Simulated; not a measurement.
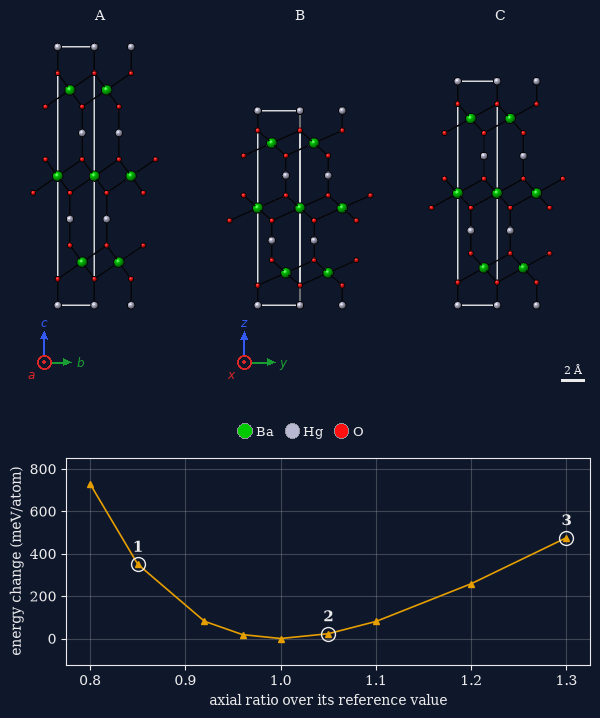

Crystalline BaHgO₂ (R-3m): the ratio of the cell's length along z to its lengths across, counted as 1 for the reference, is changed at fixed volume (a c/a path), with the atoms kept at their fractional coordinates. x, y and z are the Cartesian axes of the input. The frames are shuffled; the numbered points of the plot belong to them. Style: ball-and-stick. Shown: the conventional cell (3 times the calculation's cell), repeated 2 × 2 × 1 with one cell outlined, along the a axis. Lengths and directions refer to the drawn axes.

These are results of DFT PBEsol, scalar-relativistic, plane waves, PAW, not measurements. Settings: plane-wave cutoff 420 eV; k-point mesh 9 × 9 × 9; occupations gaussian; smearing width 0.05 eV; no spin polarisation. Energies (free energies at the smearing named) are counted from the relaxed crystal.

> Match the frames to the points.

Point 1 is frame B (the relative ratio 0.85, 350 meV/atom); 2 is frame C (the relative ratio 1.05, 23 meV/atom); 3 is frame A (the relative ratio 1.30, 475 meV/atom). Of the computed points the lowest is at the relative ratio 1.00, 0 meV/atom. At the ends of the scan the energy is 729 meV/atom (0.80) and 475 meV/atom (1.30). The distortion keeps the space group R-3m. At the relative ratio 1.30 the cell of the drawing goes a 4.096 → 3.753 Å, b 4.096 → 3.753 Å, c 19.210 → 22.882 Å.

Run times: 9 of the runs behind this (PBEsol single point; inputs of 4 atoms) took 4.9 to 7.7 s of wall time each (median 5.3 s), on one thread of Intel Xeon 6975P-C (Granite Rapids). Launch command: `dft run input.yaml --threads 1 --pin off --max-ram 2560MiB --backend cpu --events-out ev --progress --plain --runs-dir out`. The hosts were shared, and the program was a development build.
